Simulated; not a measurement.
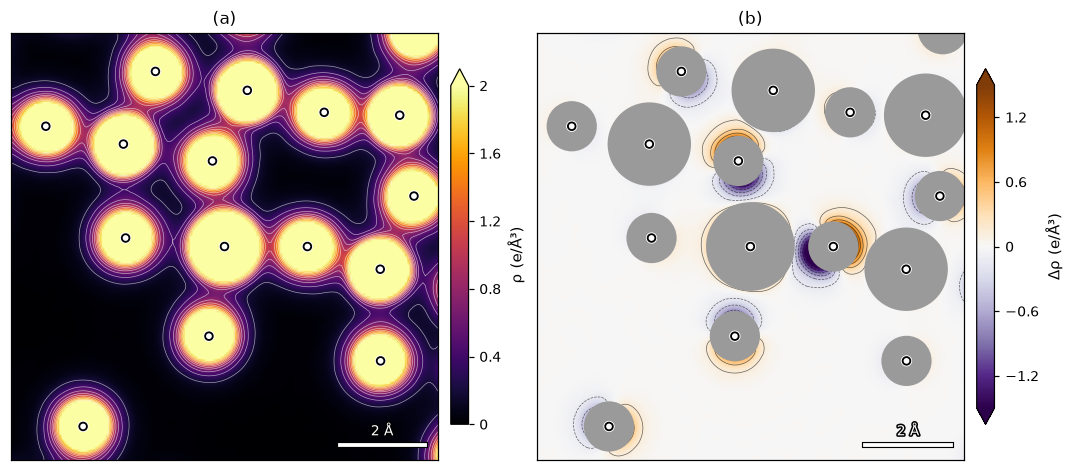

A point defect in TiO2, in a 48-site supercell (relaxed): (a) valence pseudo-density and (b) its difference from the perfect crystal, on a plane through the defect site (centre) and two of its neighbours; periodic copies of the defect may show near the edges. Circles mark nuclei; grey discs cover the cores in (b).

Host space group C2/m; k mesh 2×2×1, Gaussian smearing of 0.05 eV; spin-polarised. The host cell comes from a database of computed structures, not from a measurement. Periodic copies of the defect are only 7.5 Å apart, so its states may overlap. The defect started at one place with small seeded moments; other sites and spin states weren't tried.

Method: DFT PBE, scalar-relativistic, plane waves, PAW.

### Which defect is it: interstitial Li, Hf on a titanium site or an oxygen vacancy?

Hf on a titanium site: the site holds an atom whose density differs from that of its host twins. Counted by group, the number of valence electrons is unchanged (the map also holds any semicore shells that the PAW files keep).

Run times: 3 timed runs behind this (inputs of 48 atoms) took 14 s to 3.5 min of wall time each, on 4 threads of Arm Neoverse V1. Launch command: `dft run input.yaml --threads 4 --pin off --max-ram 10240MiB --backend cpu --events-out ev --progress --plain --runs-dir out`. The machines were shared, and the program was a development build.
